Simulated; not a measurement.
# TiSi: 8 runs along one coordinate

System: TiSi (Pnma, 8 atoms in the cell).
Method: DFT PBEsol, scalar-relativistic, plane waves, PAW, no spin polarisation.

The 8 runs differ only in the geometry, by a strain of the cell at fixed fractional positions. Against run 5, the strain is εzz = η. The structure derives from a Materials Project entry.

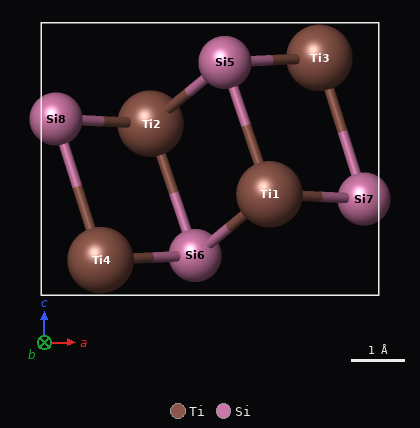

Figure 1. The structure of run 5 (ball-and-stick view of the cell of the calculation, along the b axis; atoms are numbered from 1 in the order of the input). An atom can appear more than once, as a periodic image.

## Input of run 5
```yaml
crystal:
  lattice:
    - [6.451812862, 0.0, 0.0]
    - [0.0, 3.6224438893, 0.0]
    - [0.0, 0.0, 5.211987283]
  atoms:
    - { symbol: Ti, position: [0.6761122807, 0.25, 0.3705866206] }
    - { symbol: Ti, position: [0.3238877193, 0.75, 0.6294133794] }
    - { symbol: Ti, position: [0.8238877193, 0.75, 0.8705866206] }
    - { symbol: Ti, position: [0.1761122807, 0.25, 0.1294133794] }
    - { symbol: Si, position: [0.54412113, 0.25, 0.8536272412] }
    - { symbol: Si, position: [0.45587887, 0.75, 0.1463727588] }
    - { symbol: Si, position: [0.95587887, 0.75, 0.3536272412] }
    - { symbol: Si, position: [0.04412113, 0.25, 0.6463727588] }
basis:
  ecutwfc: 420
kpoints:
  mp_grid: { grid: [6, 12, 8] }
hamiltonian:
  xc: pbesol
scf:
  occupations: { method: gaussian, width: 0.15 }
output:
  forces: true
  stress: true
  eigenvalues: true
```

Command:
```bash
dft run input.yaml --threads 2 --pin off --max-ram 5120MiB --backend cpu --events-out ev --progress --plain --runs-dir out
```

Lattice vectors (Å) and fractional positions of run 5:
```
   6.451813    0.000000    0.000000
   0.000000    3.622444    0.000000
   0.000000    0.000000    5.211987
Ti  0.676112  0.250000  0.370587
Ti  0.323888  0.750000  0.629413
Ti  0.823888  0.750000  0.870587
Ti  0.176112  0.250000  0.129413
Si  0.544121  0.250000  0.853627
Si  0.455879  0.750000  0.146373
Si  0.955879  0.750000  0.353627
Si  0.044121  0.250000  0.646373
```

Run 2 differs from it as follows:
```diff
-    - [0.0, 0.0, 5.211987283]
+    - [0.0, 0.0, 4.5915126065]
```

## Results, with one run withheld

| run | strain parameter η (%) | free energy per atom, from the lowest run given (meV) | pressure (GPa) |
| --- | --- | --- | --- |
| 1 | −14.2857 | 209.04 | 24.29 |
| 2 | −11.9048 | ? | ? |
| 3 | −9.5238 | 38.07 | 9.94 |
| 4 | −2.3810 | 0.00 | −3.67 |
| 5 | 0.0000 | 25.75 | −6.67 |
| 6 | 2.3810 | 64.23 | −9.09 |
| 7 | 3.5714 | 87.25 | −10.11 |
| 8 | 4.7619 | 112.31 | −11.02 |

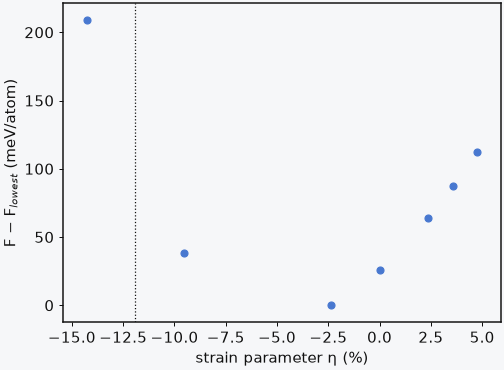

Figure 2. Free energy per atom of the runs given; the dotted line marks run 2.

What should run 2 give?

A cubic polynomial in the coordinate, fitted to the 7 runs given, misses them by at most 0.78 meV per atom. With x = η + 2.2109, it reads F = 0.61712 + 8.4666 x + 1.4587 x² − 0.055584 x³ (meV per atom). At run 2 it gives 106.25 meV per atom, and the run itself gives 105.16. The fit has its minimum at η = −4.7457 %.

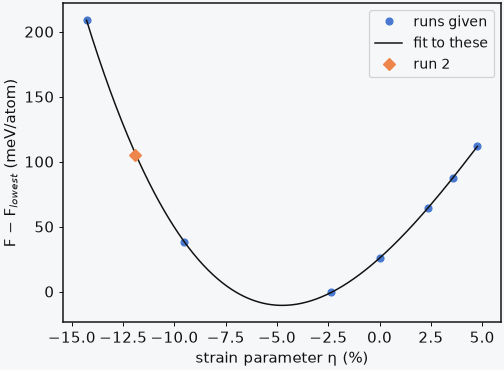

Figure 3. The fit and the withheld run.

## Output, shortened to warnings, some set-up lines, iterations and results (run 2)
```
Basis set: ecut = 420 eV, 2103 PW (Γ), exchange–correlation on 90×50×64 points (8 copies of the dense FFT grid, shifted against one another)
Symmetry: 8 space group operations
k-points: 140 of 576
Initial density: superposition of atomic densities (neutral atoms: chi_scale 0, normalization atom), corrected by the library's trained network
[...]
SCF iter   1: F=—  HF=-12387.499383 eV  |F-HF|=—  |Δ(HF+E_count)|=         —  Δρ=5.60e-3  dr2=3.67e-2  ethr=1.77e-3  ⟨swp⟩=5.8  Hψ=23152  notcnv=0
SCF iter   2: F=—  HF=-12387.490221 eV  |F-HF|=—  |Δ(HF+E_count)|=   9.16e-3  Δρ=3.10e-3  dr2=1.31e-2  ethr=5.74e-5  ⟨swp⟩=1.6  Hψ=6970  notcnv=0
SCF iter   3: F=—  HF=-12387.486289 eV  |F-HF|=—  |Δ(HF+E_count)|=   3.93e-3  Δρ=4.45e-4  dr2=3.19e-4  ethr=2.05e-5  ⟨swp⟩=2.0  Hψ=7493  notcnv=0
SCF iter   4: F=—  HF=-12387.486190 eV  |F-HF|=—  |Δ(HF+E_count)|=   9.93e-5  Δρ=1.29e-4  dr2=1.88e-5  ethr=4.98e-7  ⟨swp⟩=2.0  Hψ=7630  notcnv=0
SCF iter   5: F=—  HF=-12387.486151 eV  |F-HF|=—  |Δ(HF+E_count)|=   3.88e-5  Δρ=4.02e-5  dr2=2.11e-6  ethr=2.94e-8  ⟨swp⟩=2.0  Hψ=7381  notcnv=0
SCF iter   6: F=—  HF=-12387.486150 eV  |F-HF|=—  |Δ(HF+E_count)|=   5.00e-7  Δρ=1.18e-5  dr2=1.48e-7  ethr=3.30e-9  ⟨swp⟩=3.0  Hψ=10336  notcnv=0  defer=2
SCF iter   7: F=-12387.486150 eV  HF=-12387.486150 eV  |F-HF|=5.31e-10  |Δ(HF+E_count)|=   3.71e-8  Δρ=1.90e-6  dr2=2.62e-9  ethr=1.56e-10  ⟨swp⟩=8.8  Hψ=22232  notcnv=0
SCF 1 converged in 7 iterations: F = -12387.486150 eV  dr2 = 2.62e-9
SCF converged after 7 iterations
Free energy (F): -12387.486150 eV
Harris-Foulkes:  -12387.486150 eV  (|F-HF|=5.31e-10)
Internal energy: -12387.464311 eV  (E = F + TS)
E sigma→0 (E₀):  -12387.475230 eV
Entropy (-TS):   -0.021840 eV (-2.730 meV/atom)
Fermi energy:    14.286153 eV
--- Per-component energies (eV) ---
  E_band       = -449.550428
  E_kinetic    = 1287.385088
  E_local      = -3513.436545  (includes V_loc(G=0)·N_el)
  E_nonlocal   = 144.802600
  E_hartree    = 1512.248354
  E_xc         = -623.374472
  E_vxc        = -696.677301  (∫ρ·V_xc dr)
  E_paw        = -6089.022500  (= ΣΔE_a)
  E_vpaw       = -696.122116  (= ΣTr[D̂ρ^β])
  E_aug_tail   = 0.000497  (compensation charges beyond the density's cutoff)
  E_ewald      = -5106.751112
  E_core_change = 0.683780  (= ΣΔE_core)
  E_smearing   = -0.021840  (= −TS)
  E_closure    = 0.000000  (closes the sum)
  Σ components = -12387.486150   (vs F -12387.486150, Δ=0.00e0)
--- Forces (eV/Å), atoms counted from 1 ---
  atom   1  Ti     0.71708815     0.00000000    -0.32702389
  atom   2  Ti    -0.71708815     0.00000000     0.32702389
  atom   3  Ti    -0.71708815     0.00000000    -0.32702389
  atom   4  Ti     0.71708815     0.00000000     0.32702389
  atom   5  Si    -0.14308928     0.00000000     0.01287057
  atom   6  Si     0.14308928     0.00000000    -0.01287057
  atom   7  Si     0.14308928     0.00000000     0.01287057
  atom   8  Si    -0.14308928     0.00000000    -0.01287057
  max |Σ_I F_I| component: 2.22e-16 eV/Å
--- Stress (GPa, compression-positive) ---
        6.359723       0.000000       0.000000
        0.000000       5.751358       0.000000
        0.000000       0.000000      37.309866
  P = ⅓ Tr σ = 16.4736 GPa (164.736 kbar)
```

Timing: 8 timed runs behind this (PBEsol single point; inputs of 8 atoms) took 29 to 38 s of wall time each (median 35 s), on 2 threads of Arm Neoverse N1. The hosts were shared, and the program was a development build.
